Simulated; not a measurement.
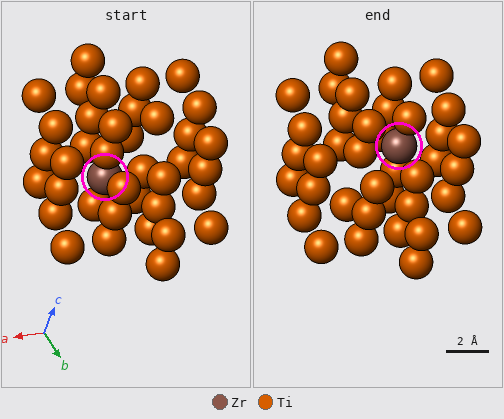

The two relaxed end points of a path for a defect cell of composition ZrTi$_{14}$ (15 atoms in the cell). Style: spheres-only. Shown: the atoms within 5.5 Å of the middle of the path, from a free direction. The moving atom is ringed, with any periodic copies.

Level of theory: DFT PBE, scalar-relativistic, plane waves, PAW.

Input
```yaml
crystal:
  lattice:
    - [-4.1120350457, -4.1120350457, -4.1120350457]
    - [-4.1120350457, 4.1120350457, 4.1120350457]
    - [4.1120350457, 4.1120350457, -4.1120350457]
  atoms:
    - { symbol: Zr, position: [0.7352061694, 0.0, 0.2647938306] }
    - { symbol: Ti, position: [0.2409822975, 0.0, 0.7590177025] }
    - { symbol: Ti, position: [0.7572075427, 0.5102339538, 0.7530264112] }
    - { symbol: Ti, position: [0.7550603726, 0.2577700618, 0.0046199983] }
    - { symbol: Ti, position: [0.4909499507, 0.2610707633, 0.2339591061] }
    - { symbol: Ti, position: [0.2531500635, 0.2577700618, 0.5027096892] }
    - { symbol: Ti, position: [0.0271116572, 0.2610707633, 0.7701208126] }
    - { symbol: Ti, position: [-0.0071133918, 0.0, 0.0071133918] }
    - { symbol: Ti, position: [0.7660408939, 0.7389292367, 0.5090500493] }
    - { symbol: Ti, position: [0.4972903108, 0.7422299382, 0.7468499365] }
    - { symbol: Ti, position: [0.5067327225, 0.5015840894, -0.0051486331] }
    - { symbol: Ti, position: [0.2469735888, 0.4897660462, 0.2427924573] }
    - { symbol: Ti, position: [0.0051486331, 0.4984159106, 0.4932672775] }
    - { symbol: Ti, position: [0.2298791874, 0.7389292367, -0.0271116572] }
    - { symbol: Ti, position: [-0.0046199983, 0.7422299382, 0.2449396274] }
basis:
  ecutwfc: 420
  xc_grid: 2
kpoints:
  mp_grid: { grid: [4, 4, 4], shift: [0.5, 0.5, 0.5] }
hamiltonian:
  xc: pbe
scf:
  occupations: { method: gaussian, width: 0.1 }
output:
  forces: true
neb:
  images: 3
  f_tol: 0.05
  max_iterations: 70
  order_check: false
  final_atoms:
    - { symbol: Zr, position: [0.514793023, 0.0, 0.485206977] }
    - { symbol: Ti, position: [0.2571128946, 0.0, 0.7428871054] }
    - { symbol: Ti, position: [0.7432676037, 0.4984161934, 0.7551485897] }
    - { symbol: Ti, position: [0.7527098507, 0.2577701952, 0.0031500706] }
    - { symbol: Ti, position: [0.4839593723, 0.2610708295, 0.24095015] }
    - { symbol: Ti, position: [0.2546201246, 0.2577701952, 0.5050603446] }
    - { symbol: Ti, position: [0.0201206795, 0.2610708295, 0.7771114572] }
    - { symbol: Ti, position: [0.0090176913, 0.0, -0.0090176913] }
    - { symbol: Ti, position: [0.75904985, 0.7389291705, 0.5160406277] }
    - { symbol: Ti, position: [0.4949396554, 0.7422298048, 0.7453798754] }
    - { symbol: Ti, position: [0.4927924904, 0.4897656084, -0.003026882] }
    - { symbol: Ti, position: [0.2448514103, 0.5015838066, 0.2567323963] }
    - { symbol: Ti, position: [0.003026882, 0.5102343916, 0.5072075096] }
    - { symbol: Ti, position: [0.2228885428, 0.7389291705, -0.0201206795] }
    - { symbol: Ti, position: [-0.0031500706, 0.7422298048, 0.2472901493] }
```

Run as
```bash
dft run input.yaml --threads 4 --pin off --max-ram 8192MiB --backend cpu --events-out ev --progress --plain --runs-dir out
```

**Predict the minimum-energy path and its barrier.**

The barrier is about 0.107 eV in both directions, with image 2 at the top; the ends have the same energy. The Zr atom travels furthest, 2.56 Å from end to end, along [−1 0 1], on a straight line. At the highest image its nearest neighbour (Ti) is 2.86 Å away, against 2.91 Å at the start, and the surrounding atoms stand up to 0.50 Å off the mean of their end positions. The band converged in 9 iterations. The largest component of the band force went from 0.44 to 0.041 eV/Å. The climbing image converged on the top of the path. Its curvatures weren't checked.

Energies of the converged images:

```tsv
image	path (Å)	E (eV)
0	0.00	0.000
1	0.80	0.034
2	1.61	0.107
3	2.42	0.034
4	3.22	0.000
```

The geometry at the top of the path:

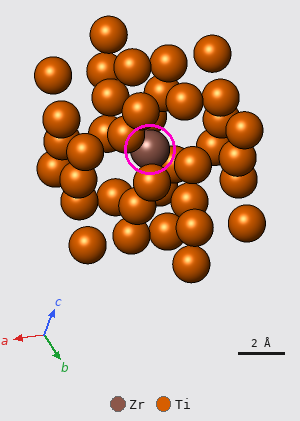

Limits of the set-up: the periodic images lie only 7.1 Å apart, so the values are limited by the cell's size.

A run of the PBE path search behind this (15 atoms in its input) took 10 min of wall time on 4 threads of Intel Xeon Platinum 8488C (Sapphire Rapids), with a peak memory of 2.8 GiB. The host was shared, and the program was a development build.
